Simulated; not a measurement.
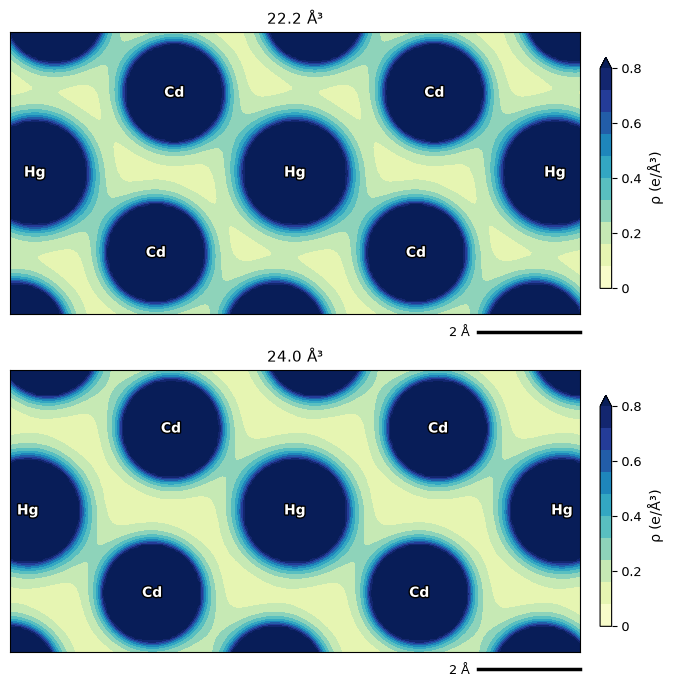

Cd$_{2}$Hg. The valence pseudo-density of cells scaled evenly to different volumes (given per atom above each panel), on the (11̄0) plane of each (indices in the axes of the cell below), at one length scale and on one colour scale.

A structure from a database of computed crystals, not necessarily the ambient phase.

Level of theory: Kohn-Sham DFT of a periodic cell, PBE, built-in PAW.

In a PAW calculation such maps are meaningful between the atoms, not at the nuclei.

The largest cell:

```cif
data_structure
_symmetry_space_group_name_H-M 'P 1'
_symmetry_Int_Tables_number 1
_cell_length_a 5.2140
_cell_length_b 5.2140
_cell_length_c 5.2140
_cell_angle_alpha 134.043
_cell_angle_beta 134.043
_cell_angle_gamma 67.021
_cell_volume 72.05
loop_
_atom_site_label
_atom_site_type_symbol
_atom_site_fract_x
_atom_site_fract_y
_atom_site_fract_z
_atom_site_occupancy
Hg1 Hg 0.00000 0.00000 0.00000 1
Cd1 Cd 0.66579 0.66579 0.00000 1
Cd2 Cd 0.33421 0.33421 0.00000 1
```

| volume (Å³/atom) | Cd–Hg contact in the plane (Å) | ρ at its midpoint (e/Å³) | pressure (GPa) | 
| --- | --- | --- | --- |
| 22.17 | 2.829 | 0.289 | 4.4 | 
| 22.63 | 2.849 | ? | ? | 
| 24.02 | 2.906 | 0.253 | 0.1 | 

Estimate the missing row, and compare with the calculation.

Answer. Over the known rows ln ρ falls by 1.73 per Å of Cd–Hg distance (the line through the two), which gives 0.279 e/Å³ at 2.849 Å; the calculation gives 0.278 e/Å³. For the pressure, a straight line in volume between the neighbouring rows gives 3.3 GPa; the calculation gives 3.1.

Cost: 3 timed runs behind this (PBE single point; inputs of 3 atoms) needed 5.9 to 7.1 s of wall time each, on 2 threads of Arm Neoverse V1. Launch command: `dft run input.yaml --threads 2 --pin off --max-ram 5120MiB --backend cpu --events-out ev --progress --plain --runs-dir out`. The hosts were shared with other jobs. The program was a development build.
